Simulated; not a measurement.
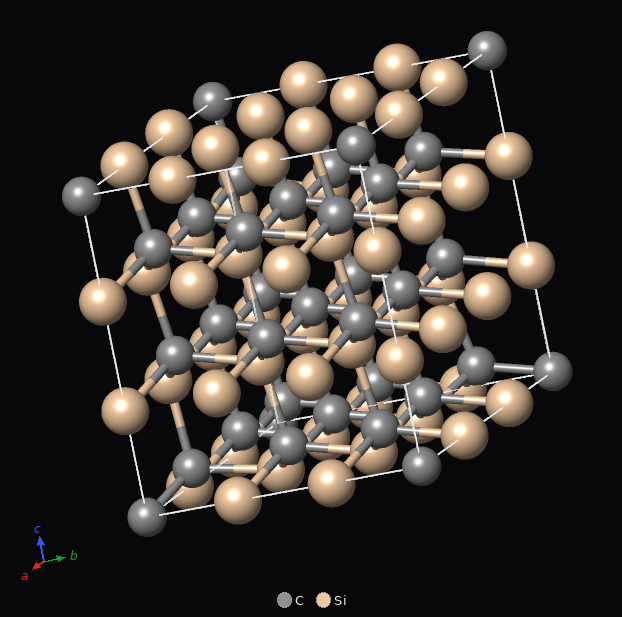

The crystal in a ball-and-stick representation, seen slightly off an axis. Atoms at the boundary of the simulation cell (the box) are drawn once for each face, edge or corner they touch.

The cell is given by a = 9.245 Å, b = 9.245 Å, c = 9.245 Å, α = 60.00°, β = 60.00°, γ = 60.00°.

Sticks mark C–C up to 1.76 Å, C–Si up to 2.17 Å (cut-off distances).

The composition is Si13C14.

**Lattice type?**

Face-centred cubic.

**What does the coordination shell of Si look like?**

Four C in a tetrahedral arrangement at about 1.9 Å.

**What extended units do the bonds make?**

The bonds build a three-dimensional framework.

Origin of the cell: a structure as deposited in the Crystallography Open Database, repeated into a supercell with a point defect put in. The atoms were relaxed in a fixed cell with the program, DFT, PBE, plane-wave PAW, scalar-relativistic, frozen cores.

Cost: the run behind this (54 atoms in its input) took 33 s of wall time on 4 threads of Intel Xeon Platinum 8375C (Ice Lake), with a peak memory of 2.2 GiB. The host was shared with other jobs. The program was a development build.
